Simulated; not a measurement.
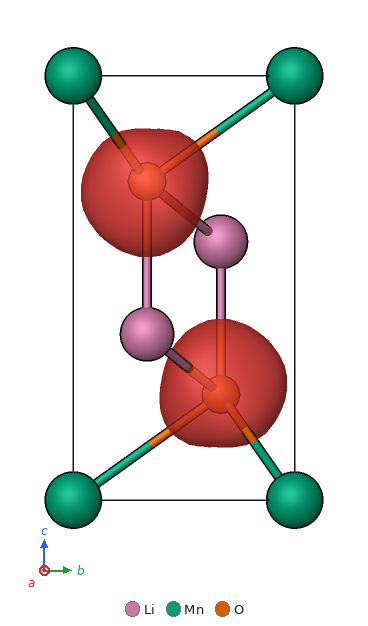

Figure. Li2MnO2. Deformation density (self-consistent density less superposed neutral spherical atoms): red surfaces at +0.1, none at −0.1 e/Å³, in the conventional cell seen along the a axis (the regions close to the nuclei are left out). Cores are masked to 0.8 Å (Li), 0.9 Å (Mn) and 0.6 Å (O).

Space group P-3m1; not relaxed (largest force 0.9 eV/Å); the calculation finds a residual pressure of about 2 GPa at this fixed cell; spin-polarised. Net moment 5.0 μB in the 5-atom cell of the calculation; other magnetic orders weren't tried. Effective Hubbard U: 3.9 eV on Mn d.

Computed with DFT PBE+U, scalar-relativistic, plane waves, PAW.

In a PAW calculation such maps are meaningful between the atoms, not at the nuclei.

The calculation's input:

```
crystal:
  lattice:
    - [3.195, 0.0, 0.0]
    - [-1.5975, 2.7669511651, 0.0]
    - [0.0, 0.0, 5.303]
  atoms:
    - { symbol: Li, position: [0.6666666667, 0.3333333333, 0.391] }
    - { symbol: Li, position: [0.3333333333, 0.6666666667, 0.609] }
    - { symbol: Mn, position: [0.0, 0.0, 0.0], spin: 4.0 }
    - { symbol: O, position: [0.3333333333, 0.6666666667, 0.249] }
    - { symbol: O, position: [0.6666666667, 0.3333333333, 0.751] }
magnetization:
  spin_polarized: true
basis:
  ecutwfc: 420
  fft_grid_basis: typed
kpoints:
  mp_grid: { grid: [9, 9, 6] }
hamiltonian:
  xc: pbe
  hubbard: { sites: [{ species: Mn, l: d, u_eff: 3.9 }] }
  pseudopotentials: { kind: paw }
scf:
  occupations: { method: gaussian, width: 0.05 }
output:
  forces: true
  stress: true
  eigenvalues: true
  bader: true
  write_density: true
  volumetric_format: npy
  populations: true
  elf: true
```

Command:

```sh
dft run input.yaml --threads 2 --pin off --max-ram 4096MiB --backend cpu --events-out ev --progress --plain --runs-dir out
```

The picture shows the conventional cell (a = 3.19 Å, b = 3.20 Å, c = 5.30 Å, α = 90.00°, β = 90.00°, γ = 120.00°).

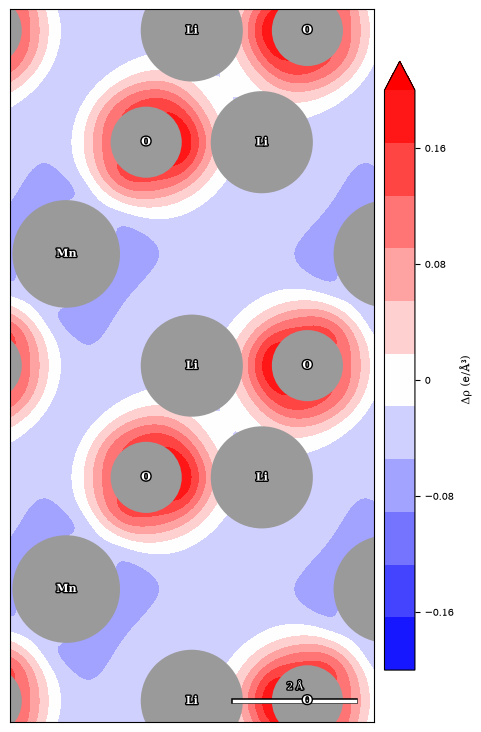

Also shown: a map on the (110) plane of the conventional cell, with grey discs over the atomic cores.

### What does the deformation density say about the bonding?

Li–O (1.91 Å): Δρ is +0.1 e/Å³ at the midpoint (close to a masked core, so read it with care).
- Li–Li (2.18 Å): Δρ is −0.017 e/Å³ at the midpoint.
- Mn–O (2.27 Å): Δρ is about zero at the midpoint, so little or no bond charge builds up halfway.
- Li–Mn (2.78 Å): Δρ is −0.05 e/Å³ at the midpoint.
- Over the whole cell, outside the masked cores, the largest gain lies at the edge of the masked core of O, and the largest loss, 0.08 e/Å³, lies 1.1 Å from a manganese nucleus.
- In all about 0.21 e an atom is rearranged against the free atoms.
- Bader charges: Li +0.86, Mn +1.41 and O −1.56 e.

### Does the calculation give a gap?

It is gapped, with a Kohn–Sham gap of 2.5 eV on the k-point mesh.

Cost: the run behind this (5 atoms in its input) took 37 s (wall time) on 2 threads of Arm Neoverse N1, with a peak memory of 0.46 GiB. The host was shared, and the program was a development build.
